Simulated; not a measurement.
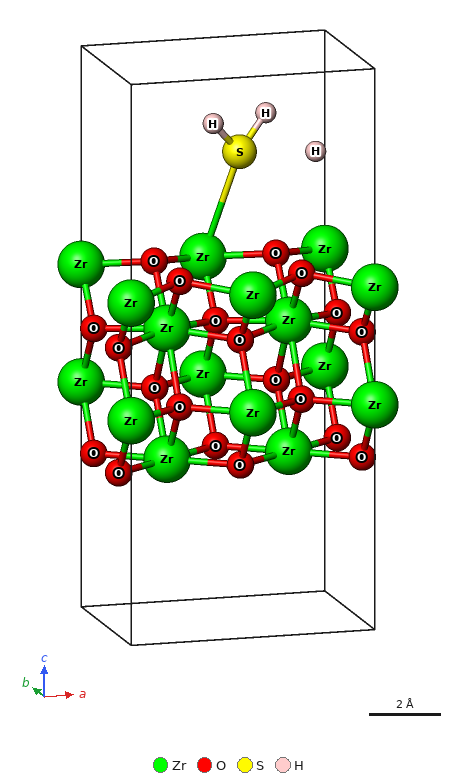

Figure 1. The structure as given in the input (ball-and-stick view of the cell of the calculation, with the vacuum cut short, seen slightly off an axis). An atom can appear more than once, as a periodic image.

# Geometry relaxation, with input and output: Zr8H2SO16 (part 1 of 6)

System: Zr8H2SO16 (slab, 27 atoms in the cell).
Method: DFT PBE+D3(BJ), scalar-relativistic, plane waves, PAW, no spin polarisation.

The structure derives from an entry of the Crystallography Open Database. The input holds or restrains some coordinates. Forces given for the steps count only the free coordinates. It belongs to a series of runs on one base structure; here: 1 H2S a cell, donor, over a bridge O-Zr site.

Log:
```
Engine: dft, aarch64-unknown-linux-gnu
Pseudopotentials: kind: paw
Pseudopotential: Zr, paw, valence charge 12, recommended cutoff 420 eV (normal), Zr.paw
Pseudopotential: O, paw, valence charge 6, recommended cutoff 420 eV (normal), O.paw
Pseudopotential: S, paw, valence charge 6, recommended cutoff 420 eV (normal), S.paw
Pseudopotential: H, paw, valence charge 1, recommended cutoff 420 eV (normal), H.paw
Functional definition: PBE
  parameter kappa = 0.804
  parameter beta = 0.06672455060314922
  exchange = pbe_x(kappa = kappa, mu = beta*pi^2/3)
  correlation = pbe_c(beta = beta)
Crystal: 27 atoms, lattice volume = 892.158 Å³
Basis set: ecut = 420 eV, 17461 PW (Γ), exchange–correlation on 100×72×360 points (8 copies of the dense FFT grid, shifted against one another)
Bands: 127, of which v1, the nominal top of the filled ones, is band 100 counted from 1 (99 counted from 0)
Symmetry: 1 space group operations
Space group: P1 (ITA 1), of the structure as read, at distance tolerance 9.6e-5 Å
k-points: 4 of 6 (time reversal used)
Non-local potential: Zr, projectors of the file, l = 0: 3, l = 1: 2, l = 2: 2, l = 3: 2
Non-local potential: O, projectors of the file, l = 0: 2, l = 1: 2, l = 2: 1
Non-local potential: S, projectors of the file, l = 0: 2, l = 1: 2, l = 2: 2
Non-local potential: H, projectors of the file, l = 0: 2, l = 1: 1
PAW form: soft (Blöchl's): semilocal exchange-correlation on the pseudo side does not see the compensation charge
PAW one-centre angular grid: Zr, 590 points (default); XC on 64 Gauss nodes
PAW one-centre angular grid: O, 110 points (default); XC on 64 Gauss nodes
PAW one-centre angular grid: S, 110 points (default); XC on 64 Gauss nodes
PAW one-centre angular grid: H, 110 points (default); XC on 64 Gauss nodes
Initial density: superposition of atomic densities (neutral atoms: chi_scale 0, normalization atom), corrected by the library's trained network
Initial wavefunctions: pseudopotential atomic-orbital guess
Functional: x = pbe(κ = 0.804, μ = 0.2195149727645171), c = pbe(β = 0.06672455060314922)
SCF iter   1: F=—  HF=-43522.077931 eV  |F-HF|=—  |Δ(HF+E_count)|=         —  Δρ=3.91e-3  dr2=1.92e-1  ethr=1.77e-3  p=-0.165 e·Å  D=-3.35e-2 V/Å  ΔV_dip=0.82 eV  dr2_dipole=5.30e-2  V_vac-E_F(+/−)=3.43/2.61 eV  ⟨swp⟩=7.2  Hψ=2051  notcnv=0  defer=2
efield: sawtooth ramp at fractional position 0.9996 (placed from the atoms, in the widest stretch of the axis that holds none; the zero of the levels goes with the place), width 0.0400; the density the first Hamiltonian is built on has a dipole p = -0.165 e·Å; the dipole correction subtracts the counter field D = -3.35e-2 V/Å, which shifts the + side's vacuum level by +0.82 eV against the − side's; the planar-averaged density in the ramp window peaks in size at 1.6e-5 e/Å³
preconditioner: auto → Resta (q_TF=auto, 2.126 Å⁻¹)  ε∞=3.0  [insulator: Δε(μ)=1.875 eV  Ē_g=10.282 eV  σ=0.050 eV  W_gap=1.00  n_scr=134 (ndim 8)  ℏωp=14.5 eV  f_vac=0.608  D(μ)=0.00/eV (n_scr^D=0)  ε∞_Penn≈3.0  vacuum switching on, ρ_ref=7.7e-3 e/Å³]
SCF iter   2: F=—  HF=-43522.049583 eV  |F-HF|=—  |Δ(HF+E_count)|=   2.83e-2  Δρ=2.66e-3  dr2=5.20e-2  ethr=9.61e-5  p=0.015 e·Å  D=3.00e-3 V/Å  ΔV_dip=-0.07 eV  dr2_dipole=1.59e-3  V_vac-E_F(+/−)=2.52/2.59 eV  ⟨swp⟩=3.0  Hψ=847  notcnv=0  defer=90
SCF iter   3: F=—  HF=-43522.042000 eV  |F-HF|=—  |Δ(HF+E_count)|=   7.58e-3  Δρ=1.00e-3  dr2=1.08e-2  ethr=2.60e-5  p=0.050 e·Å  D=1.02e-2 V/Å  ΔV_dip=-0.25 eV  dr2_dipole=8.90e-4  V_vac-E_F(+/−)=2.42/2.67 eV  ⟨swp⟩=2.0  Hψ=790  notcnv=0  defer=90
SCF iter   4: F=—  HF=-43522.040771 eV  |F-HF|=—  |Δ(HF+E_count)|=   1.23e-3  Δρ=4.19e-4  dr2=1.94e-3  ethr=5.41e-6  p=0.081 e·Å  D=1.63e-2 V/Å  ΔV_dip=-0.40 eV  dr2_dipole=6.03e-4  V_vac-E_F(+/−)=2.29/2.69 eV  ⟨swp⟩=2.0  Hψ=673  notcnv=0  defer=90
SCF iter   5: F=—  HF=-43522.040798 eV  |F-HF|=—  |Δ(HF+E_count)|=   2.72e-5  Δρ=1.52e-4  dr2=2.32e-4  ethr=9.69e-7  p=0.110 e·Å  D=2.22e-2 V/Å  ΔV_dip=-0.54 eV  dr2_dipole=1.27e-5  V_vac-E_F(+/−)=2.19/2.73 eV  ⟨swp⟩=2.0  Hψ=736  notcnv=0  defer=90
SCF iter   6: F=—  HF=-43522.040829 eV  |F-HF|=—  |Δ(HF+E_count)|=   3.12e-5  Δρ=7.68e-5  dr2=5.31e-5  ethr=1.16e-7  p=0.116 e·Å  D=2.36e-2 V/Å  ΔV_dip=-0.57 eV  dr2_dipole=1.60e-7  V_vac-E_F(+/−)=2.16/2.74 eV  ⟨swp⟩=2.2  Hψ=802  notcnv=0  defer=89
SCF iter   7: F=-43522.040833 eV  HF=-43522.040832 eV  |F-HF|=9.43e-7  |Δ(HF+E_count)|=   3.30e-6  Δρ=2.16e-5  dr2=4.29e-6  ethr=2.00e-8  p=0.117 e·Å  D=2.37e-2 V/Å  ΔV_dip=-0.58 eV  dr2_dipole=2.61e-7  V_vac-E_F(+/−)=2.16/2.74 eV  ⟨swp⟩=28.8  Hψ=5902  notcnv=0
SCF 1 converged in 7 iterations: F = -43522.040833 eV  dr2 = 4.29e-6
  greatest PAW one-centre occupation: 0.995 electrons in one spin orbital (limit 2), on the Zr atom at site 18 (counted from 0), in its partial waves of l = 0
relax step   1: F+E_penalty+E_count = -43522.04083341 eV  Δ(F+E_penalty+E_count) = +0.000e0 eV  max|allowed force component| = 1.681e0 eV/Å  Δτ_max = 0.0000 Å  (7 SCF iters, dr2 threshold 4.00e-5 eV, accepted)
Initial density: handed on by an earlier stage of this run
Initial wavefunctions: those handed on with the density
iter 1 solved again at ethr=9.74e-5 eV; its pass at ethr=3.10e-3 eV (dr2=1.95e-1 eV) is discarded
SCF iter   1: F=—  HF=-43522.202555 eV  |F-HF|=—  |Δ(HF+E_count)|=         —  Δρ=6.35e-3  dr2=2.02e-1  ethr=9.74e-5  p=0.117 e·Å  D=2.37e-2 V/Å  ΔV_dip=-0.58 eV  dr2_dipole=4.04e-5  V_vac-E_F(+/−)=2.13/2.70 eV  ⟨swp⟩=2.0  Hψ=1761  notcnv=0  defer=79
efield: sawtooth ramp at fractional position 0.9996 (handed on by an earlier solve), width 0.0400; the density the first Hamiltonian is built on has a dipole p = 0.117 e·Å; the dipole correction subtracts the counter field D = 2.37e-2 V/Å, which shifts the + side's vacuum level by -0.58 eV against the − side's; the planar-averaged density in the ramp window peaks in size at 4.8e-6 e/Å³
preconditioner: auto → Resta (q_TF=auto, 2.126 Å⁻¹)  ε∞=3.0  [insulator: Δε(μ)=1.715 eV  Ē_g=10.223 eV  σ=0.050 eV  W_gap=1.00  n_scr=134 (ndim 8)  ℏωp=14.5 eV  f_vac=0.606  D(μ)=0.00/eV (n_scr^D=0)  ε∞_Penn≈3.0  vacuum switching on, ρ_ref=7.6e-3 e/Å³]
SCF iter   2: F=—  HF=-43522.172027 eV  |F-HF|=—  |Δ(HF+E_count)|=   3.05e-2  Δρ=2.99e-3  dr2=3.92e-2  ethr=9.74e-5  p=0.121 e·Å  D=2.45e-2 V/Å  ΔV_dip=-0.60 eV  dr2_dipole=1.16e-5  V_vac-E_F(+/−)=2.12/2.71 eV  ⟨swp⟩=3.0  Hψ=652  notcnv=0  defer=79
SCF iter   3: F=—  HF=-43522.169542 eV  |F-HF|=—  |Δ(HF+E_count)|=   2.49e-3  Δρ=6.22e-4  dr2=2.96e-3  ethr=1.96e-5  p=0.132 e·Å  D=2.68e-2 V/Å  ΔV_dip=-0.65 eV  dr2_dipole=2.78e-5  V_vac-E_F(+/−)=2.08/2.73 eV  ⟨swp⟩=2.5  Hψ=732  notcnv=0  defer=81
SCF iter   4: F=—  HF=-43522.169750 eV  |F-HF|=—  |Δ(HF+E_count)|=   2.08e-4  Δρ=4.19e-4  dr2=1.66e-3  ethr=1.48e-6  p=0.138 e·Å  D=2.79e-2 V/Å  ΔV_dip=-0.68 eV  dr2_dipole=2.40e-5  V_vac-E_F(+/−)=2.06/2.74 eV  ⟨swp⟩=2.0  Hψ=683  notcnv=0  defer=81
SCF iter   5: F=—  HF=-43522.169480 eV  |F-HF|=—  |Δ(HF+E_count)|=   2.70e-4  Δρ=7.17e-5  dr2=4.54e-5  ethr=8.28e-7  p=0.136 e·Å  D=2.76e-2 V/Å  ΔV_dip=-0.67 eV  dr2_dipole=4.04e-8  V_vac-E_F(+/−)=2.07/2.74 eV  ⟨swp⟩=2.0  Hψ=749  notcnv=0  defer=83
SCF iter   6: F=-43522.169487 eV  HF=-43522.169505 eV  |F-HF|=1.80e-5  |Δ(HF+E_count)|=   2.52e-5  Δρ=5.49e-5  dr2=2.55e-5  ethr=2.27e-8  p=0.137 e·Å  D=2.77e-2 V/Å  ΔV_dip=-0.68 eV  dr2_dipole=2.15e-7  V_vac-E_F(+/−)=2.07/2.74 eV  ⟨swp⟩=25.8  Hψ=5922  notcnv=0
SCF 2 converged in 6 iterations: F = -43522.169487 eV  dr2 = 2.55e-5
relax step   2: F+E_penalty+E_count = -43522.16948689 eV  Δ(F+E_penalty+E_count) = -1.287e-1 eV  max|allowed force component| = 8.565e-1 eV/Å  Δτ_max = 0.1931 Å  (6 SCF iters, dr2 threshold 1.00e-4 eV, accepted)
[... from here on the SCF iterations and repeated set-up lines of each step are left out, up to the last step ...]
SCF 3 converged in 6 iterations: F = -43522.253105 eV  dr2 = 9.44e-6
relax step   3: F+E_penalty+E_count = -43522.25310457 eV  Δ(F+E_penalty+E_count) = -8.362e-2 eV  max|allowed force component| = 5.766e-1 eV/Å  Δτ_max = 0.1947 Å  (6 SCF iters, dr2 threshold 4.58e-5 eV, accepted)
SCF 4 converged in 6 iterations: F = -43522.322934 eV  dr2 = 5.63e-6
relax step   4: F+E_penalty+E_count = -43522.32293402 eV  Δ(F+E_penalty+E_count) = -6.983e-2 eV  max|allowed force component| = 3.531e-1 eV/Å  Δτ_max = 0.2000 Å  (6 SCF iters, dr2 threshold 8.63e-5 eV, accepted)
SCF 5 converged in 6 iterations: F = -43522.386710 eV  dr2 = 9.14e-6
relax step   5: F+E_penalty+E_count = -43522.38670988 eV  Δ(F+E_penalty+E_count) = -6.378e-2 eV  max|allowed force component| = 3.182e-1 eV/Å  Δτ_max = 0.1913 Å  (6 SCF iters, dr2 threshold 4.68e-5 eV, accepted)
SCF 6 converged in 6 iterations: F = -43522.448626 eV  dr2 = 1.08e-5
relax step   6: F+E_penalty+E_count = -43522.44862614 eV  Δ(F+E_penalty+E_count) = -6.192e-2 eV  max|allowed force component| = 2.449e-1 eV/Å  Δτ_max = 0.1949 Å  (6 SCF iters, dr2 threshold 3.80e-5 eV, accepted)
SCF 7 converged in 6 iterations: F = -43522.499635 eV  dr2 = 9.85e-6
relax step   7: F+E_penalty+E_count = -43522.49963459 eV  Δ(F+E_penalty+E_count) = -5.101e-2 eV  max|allowed force component| = 2.108e-1 eV/Å  Δτ_max = 0.1950 Å  (6 SCF iters, dr2 threshold 3.55e-5 eV, accepted)
SCF 8 converged in 5 iterations: F = -43522.532201 eV  dr2 = 2.33e-5
relax step   8: F+E_penalty+E_count = -43522.53220116 eV  Δ(F+E_penalty+E_count) = -3.257e-2 eV  max|allowed force component| = 2.375e-1 eV/Å  Δτ_max = 0.1950 Å  (5 SCF iters, dr2 threshold 2.63e-5 eV, accepted)
SCF 9 converged in 5 iterations: F = -43522.543136 eV  dr2 = 1.16e-5
relax step   9: F+E_penalty+E_count = -43522.54313613 eV  Δ(F+E_penalty+E_count) = -1.093e-2 eV  max|allowed force component| = 2.876e-1 eV/Å  Δτ_max = 0.1952 Å  (5 SCF iters, dr2 threshold 4.18e-5 eV, accepted)
SCF 10 converged in 6 iterations: F = -43522.555220 eV  dr2 = 7.29e-6
relax step  10: F+E_penalty+E_count = -43522.55521960 eV  Δ(F+E_penalty+E_count) = -1.208e-2 eV  max|allowed force component| = 2.795e-1 eV/Å  Δτ_max = 0.1950 Å  (6 SCF iters, dr2 threshold 8.27e-5 eV, accepted)
SCF 11 converged in 6 iterations: F = -43522.564019 eV  dr2 = 1.94e-5
relax step  11: F+E_penalty+E_count = -43522.56401925 eV  Δ(F+E_penalty+E_count) = -8.800e-3 eV  max|allowed force component| = 1.315e-1 eV/Å  Δτ_max = 0.1844 Å  (6 SCF iters, dr2 threshold 7.38e-5 eV, accepted)
SCF 12 converged in 8 iterations: F = -43522.570560 eV  dr2 = 6.38e-8
relax step  12: F+E_penalty+E_count = -43522.57056000 eV  Δ(F+E_penalty+E_count) = -6.541e-3 eV  max|allowed force component| = 1.076e-1 eV/Å  Δτ_max = 0.1952 Å  (8 SCF iters, dr2 threshold 3.83e-6 eV, accepted)
SCF 13 converged in 7 iterations: F = -43522.574301 eV  dr2 = 3.89e-7
relax step  13: F+E_penalty+E_count = -43522.57430140 eV  Δ(F+E_penalty+E_count) = -3.741e-3 eV  max|allowed force component| = 2.428e-1 eV/Å  Δτ_max = 0.1796 Å  (7 SCF iters, dr2 threshold 2.56e-6 eV, accepted)
SCF 14 converged in 5 iterations: F = -43522.578862 eV  dr2 = 2.66e-5
relax step  14: F+E_penalty+E_count = -43522.57886210 eV  Δ(F+E_penalty+E_count) = -4.561e-3 eV  max|allowed force component| = 2.350e-1 eV/Å  Δτ_max = 0.1116 Å  (5 SCF iters, dr2 threshold 3.94e-5 eV, accepted)
SCF 15 converged in 6 iterations: F = -43522.587308 eV  dr2 = 7.96e-6
relax step  15: F+E_penalty+E_count = -43522.58730848 eV  Δ(F+E_penalty+E_count) = -8.446e-3 eV  max|allowed force component| = 2.765e-1 eV/Å  Δτ_max = 0.1950 Å  (6 SCF iters, dr2 threshold 5.17e-5 eV, accepted)
SCF 16 converged in 5 iterations: F = -43522.596301 eV  dr2 = 4.32e-5
relax step  16: F+E_penalty+E_count = -43522.59630130 eV  Δ(F+E_penalty+E_count) = -8.993e-3 eV  max|allowed force component| = 2.269e-1 eV/Å  Δτ_max = 0.1951 Å  (5 SCF iters, dr2 threshold 7.16e-5 eV, accepted)
SCF 17 converged in 6 iterations: F = -43522.605958 eV  dr2 = 1.87e-5
relax step  17: F+E_penalty+E_count = -43522.60595826 eV  Δ(F+E_penalty+E_count) = -9.657e-3 eV  max|allowed force component| = 4.410e-1 eV/Å  Δτ_max = 0.1945 Å  (6 SCF iters, dr2 threshold 3.46e-5 eV, accepted)
SCF 18 converged in 6 iterations: F = -43522.621018 eV  dr2 = 1.70e-5
relax step  18: F+E_penalty+E_count = -43522.62101832 eV  Δ(F+E_penalty+E_count) = -1.506e-2 eV  max|allowed force component| = 4.723e-1 eV/Å  Δτ_max = 0.1944 Å  (6 SCF iters, dr2 threshold 1.00e-4 eV, accepted)
SCF 19 converged in 6 iterations: F = -43522.641541 eV  dr2 = 2.06e-5
relax step  19: F+E_penalty+E_count = -43522.64154101 eV  Δ(F+E_penalty+E_count) = -2.052e-2 eV  max|allowed force component| = 3.496e-1 eV/Å  Δτ_max = 0.1963 Å  (6 SCF iters, dr2 threshold 1.00e-4 eV, accepted)
SCF 20 converged in 6 iterations: F = -43522.664799 eV  dr2 = 2.35e-5
relax step  20: F+E_penalty+E_count = -43522.66479934 eV  Δ(F+E_penalty+E_count) = -2.326e-2 eV  max|allowed force component| = 2.825e-1 eV/Å  Δτ_max = 0.1924 Å  (6 SCF iters, dr2 threshold 6.69e-5 eV, accepted)
SCF 21 converged in 6 iterations: F = -43522.691252 eV  dr2 = 2.06e-5
relax step  21: F+E_penalty+E_count = -43522.69125236 eV  Δ(F+E_penalty+E_count) = -2.645e-2 eV  max|allowed force component| = 3.220e-1 eV/Å  Δτ_max = 0.1932 Å  (6 SCF iters, dr2 threshold 4.37e-5 eV, accepted)
SCF 22 converged in 6 iterations: F = -43522.716390 eV  dr2 = 2.52e-5
relax step  22: F+E_penalty+E_count = -43522.71639030 eV  Δ(F+E_penalty+E_count) = -2.514e-2 eV  max|allowed force component| = 3.560e-1 eV/Å  Δτ_max = 0.1959 Å  (6 SCF iters, dr2 threshold 6.77e-5 eV, accepted)
SCF 23 converged in 6 iterations: F = -43522.738237 eV  dr2 = 2.01e-5
relax step  23: F+E_penalty+E_count = -43522.73823702 eV  Δ(F+E_penalty+E_count) = -2.185e-2 eV  max|allowed force component| = 2.697e-1 eV/Å  Δτ_max = 0.1922 Å  (6 SCF iters, dr2 threshold 1.00e-4 eV, accepted)
SCF 24 converged in 6 iterations: F = -43522.749222 eV  dr2 = 1.99e-5
relax step  24: F+E_penalty+E_count = -43522.74922163 eV  Δ(F+E_penalty+E_count) = -1.098e-2 eV  max|allowed force component| = 3.060e-1 eV/Å  Δτ_max = 0.1921 Å  (6 SCF iters, dr2 threshold 4.17e-5 eV, accepted)
SCF 25 converged in 6 iterations: F = -43522.767683 eV  dr2 = 1.73e-5
relax step  25: F+E_penalty+E_count = -43522.76768304 eV  Δ(F+E_penalty+E_count) = -1.846e-2 eV  max|allowed force component| = 2.997e-1 eV/Å  Δτ_max = 0.1617 Å  (6 SCF iters, dr2 threshold 5.37e-5 eV, accepted)
SCF 26 converged in 5 iterations: F = -43522.785429 eV  dr2 = 3.99e-5
relax step  26: F+E_penalty+E_count = -43522.78542865 eV  Δ(F+E_penalty+E_count) = -1.775e-2 eV  max|allowed force component| = 1.895e-1 eV/Å  Δτ_max = 0.1522 Å  (5 SCF iters, dr2 threshold 8.62e-5 eV, accepted)
SCF 27 converged in 7 iterations: F = -43522.826862 eV  dr2 = 2.14e-6
relax step  27: F+E_penalty+E_count = -43522.82686161 eV  Δ(F+E_penalty+E_count) = -4.143e-2 eV  max|allowed force component| = 3.431e-1 eV/Å  Δτ_max = 0.1960 Å  (7 SCF iters, dr2 threshold 1.44e-5 eV, accepted)
SCF 28 converged in 6 iterations: F = -43522.937495 eV  dr2 = 1.91e-5
relax step  28: F+E_penalty+E_count = -43522.93749475 eV  Δ(F+E_penalty+E_count) = -1.106e-1 eV  max|allowed force component| = 6.864e-1 eV/Å  Δτ_max = 0.1941 Å  (6 SCF iters, dr2 threshold 4.71e-5 eV, accepted)
SCF 29 converged in 6 iterations: F = -43523.159666 eV  dr2 = 2.13e-5
relax step  29: F+E_penalty+E_count = -43523.15966560 eV  Δ(F+E_penalty+E_count) = -2.222e-1 eV  max|allowed force component| = 5.936e-1 eV/Å  Δτ_max = 0.1949 Å  (6 SCF iters, dr2 threshold 1.00e-4 eV, accepted)
SCF 30 converged in 6 iterations: F = -43523.243966 eV  dr2 = 3.66e-5
relax step  30: F+E_penalty+E_count = -43523.24396574 eV  Δ(F+E_penalty+E_count) = -8.430e-2 eV  max|allowed force component| = 2.340e0 eV/Å  Δτ_max = 0.1967 Å  (6 SCF iters, dr2 threshold 1.00e-4 eV, accepted)
SCF 31 converged in 6 iterations: F = -43523.411770 eV  dr2 = 1.69e-5
relax step  31: F+E_penalty+E_count = -43523.41176957 eV  Δ(F+E_penalty+E_count) = -1.678e-1 eV  max|allowed force component| = 1.392e0 eV/Å  Δτ_max = 0.1962 Å  (6 SCF iters, dr2 threshold 1.00e-4 eV, accepted)
SCF 32 converged in 6 iterations: F = -43523.492142 eV  dr2 = 2.16e-5
relax step  32: F+E_penalty+E_count = -43523.49214221 eV  Δ(F+E_penalty+E_count) = -8.037e-2 eV  max|allowed force component| = 6.722e-1 eV/Å  Δτ_max = 0.2000 Å  (6 SCF iters, dr2 threshold 1.00e-4 eV, accepted)
SCF 33 converged in 5 iterations: F = -43523.527213 eV  dr2 = 4.87e-5
relax step  33: F+E_penalty+E_count = -43523.52721274 eV  Δ(F+E_penalty+E_count) = -3.507e-2 eV  max|allowed force component| = 4.741e-1 eV/Å  Δτ_max = 0.1949 Å  (5 SCF iters, dr2 threshold 1.00e-4 eV, accepted)
SCF 34 converged in 5 iterations: F = -43523.546038 eV  dr2 = 3.20e-5
relax step  34: F+E_penalty+E_count = -43523.54603767 eV  Δ(F+E_penalty+E_count) = -1.882e-2 eV  max|allowed force component| = 3.843e-1 eV/Å  Δτ_max = 0.1965 Å  (5 SCF iters, dr2 threshold 5.24e-5 eV, accepted)
SCF 35 converged in 5 iterations: F = -43523.557315 eV  dr2 = 1.32e-5
relax step  35: F+E_penalty+E_count = -43523.55731482 eV  Δ(F+E_penalty+E_count) = -1.128e-2 eV  max|allowed force component| = 1.045e-1 eV/Å  Δτ_max = 0.1110 Å  (5 SCF iters, dr2 threshold 7.35e-5 eV, accepted)
SCF 36 converged in 8 iterations: F = -43523.561609 eV  dr2 = 6.08e-8
relax step  36: F+E_penalty+E_count = -43523.56160939 eV  Δ(F+E_penalty+E_count) = -4.295e-3 eV  max|allowed force component| = 5.540e-2 eV/Å  Δτ_max = 0.1312 Å  (8 SCF iters, accepted)
SCF 37 converged in 8 iterations: F = -43523.562903 eV  dr2 = 2.91e-8
relax step  37: F+E_penalty+E_count = -43523.56290309 eV  Δ(F+E_penalty+E_count) = -1.294e-3 eV  max|allowed force component| = 4.534e-2 eV/Å  Δτ_max = 0.0795 Å  (8 SCF iters, accepted)
SCF iter   1: F=—  HF=-43523.563947 eV  |F-HF|=—  |Δ(HF+E_count)|=         —  Δρ=4.22e-4  dr2=1.09e-3  ethr=4.97e-6  p=-0.515 e·Å  D=-1.04e-1 V/Å  ΔV_dip=2.54 eV  dr2_dipole=9.76e-6  V_vac-E_F(+/−)=5.25/2.70 eV  ⟨swp⟩=3.0  Hψ=1093  notcnv=0  defer=37
efield: sawtooth ramp at fractional position 0.9996 (handed on by an earlier solve), width 0.0400; the density the first Hamiltonian is built on has a dipole p = -0.515 e·Å; the dipole correction subtracts the counter field D = -1.04e-1 V/Å, which shifts the + side's vacuum level by +2.54 eV against the − side's; the planar-averaged density in the ramp window peaks in size at 5.3e-6 e/Å³
preconditioner: auto → Resta (q_TF=auto, 2.126 Å⁻¹)  ε∞=2.9  [insulator: Δε(μ)=1.732 eV  Ē_g=10.437 eV  σ=0.050 eV  W_gap=1.00  n_scr=134 (ndim 8)  ℏωp=14.5 eV  f_vac=0.614  D(μ)=0.00/eV (n_scr^D=0)  ε∞_Penn≈2.9  vacuum switching on, ρ_ref=7.9e-3 e/Å³]
SCF iter   2: F=—  HF=-43523.563769 eV  |F-HF|=—  |Δ(HF+E_count)|=   1.78e-4  Δρ=2.11e-4  dr2=2.27e-4  ethr=5.43e-7  p=-0.517 e·Å  D=-1.05e-1 V/Å  ΔV_dip=2.55 eV  dr2_dipole=2.35e-7  V_vac-E_F(+/−)=5.26/2.70 eV  ⟨swp⟩=2.0  Hψ=792  notcnv=0  defer=37
SCF iter   3: F=—  HF=-43523.563759 eV  |F-HF|=—  |Δ(HF+E_count)|=   9.92e-6  Δρ=7.39e-5  dr2=5.53e-5  ethr=1.14e-7  p=-0.516 e·Å  D=-1.05e-1 V/Å  ΔV_dip=2.55 eV  dr2_dipole=3.45e-6  V_vac-E_F(+/−)=5.25/2.70 eV  ⟨swp⟩=2.0  Hψ=659  notcnv=0  defer=37
SCF iter   4: F=—  HF=-43523.563320 eV  |F-HF|=—  |Δ(HF+E_count)|=   4.39e-4  Δρ=2.80e-5  dr2=6.29e-6  ethr=2.77e-8  p=-0.516 e·Å  D=-1.05e-1 V/Å  ΔV_dip=2.55 eV  dr2_dipole=3.59e-8  V_vac-E_F(+/−)=5.26/2.70 eV  ⟨swp⟩=2.0  Hψ=679  notcnv=0  defer=37
SCF iter   5: F=—  HF=-43523.563319 eV  |F-HF|=—  |Δ(HF+E_count)|=   4.63e-7  Δρ=7.47e-6  dr2=4.32e-7  ethr=3.15e-9  p=-0.516 e·Å  D=-1.05e-1 V/Å  ΔV_dip=2.55 eV  dr2_dipole=3.93e-10  V_vac-E_F(+/−)=5.26/2.70 eV  ⟨swp⟩=2.8  Hψ=699  notcnv=0  defer=37
SCF iter   6: F=-43523.563320 eV  HF=-43523.563320 eV  |F-HF|=1.65e-8  |Δ(HF+E_count)|=   1.88e-7  Δρ=3.24e-6  dr2=9.20e-8  ethr=5.00e-11  p=-0.516 e·Å  D=-1.05e-1 V/Å  ΔV_dip=2.55 eV  dr2_dipole=1.12e-9  V_vac-E_F(+/−)=5.26/2.70 eV  ⟨swp⟩=17.2  Hψ=4300  notcnv=0
SCF 38 converged in 6 iterations: F = -43523.563320 eV  dr2 = 9.20e-8
relax step  38: F+E_penalty+E_count = -43523.56331950 eV  Δ(F+E_penalty+E_count) = -4.164e-4 eV  max|allowed force component| = 2.613e-2 eV/Å  Δτ_max = 0.0177 Å  (6 SCF iters, accepted)
```

Run time: the PBE+D3(BJ) relaxation behind this (27 atoms in its input) needed 14 min (wall time) on 4 threads of Arm Neoverse V1, with a peak memory of 2 GiB. The command was `dft run input.yaml --threads 4 --pin off --max-ram 10240MiB --backend cpu --events-out ev --progress --plain --runs-dir out`. The host was shared, so the time is rough. The program was a development build.
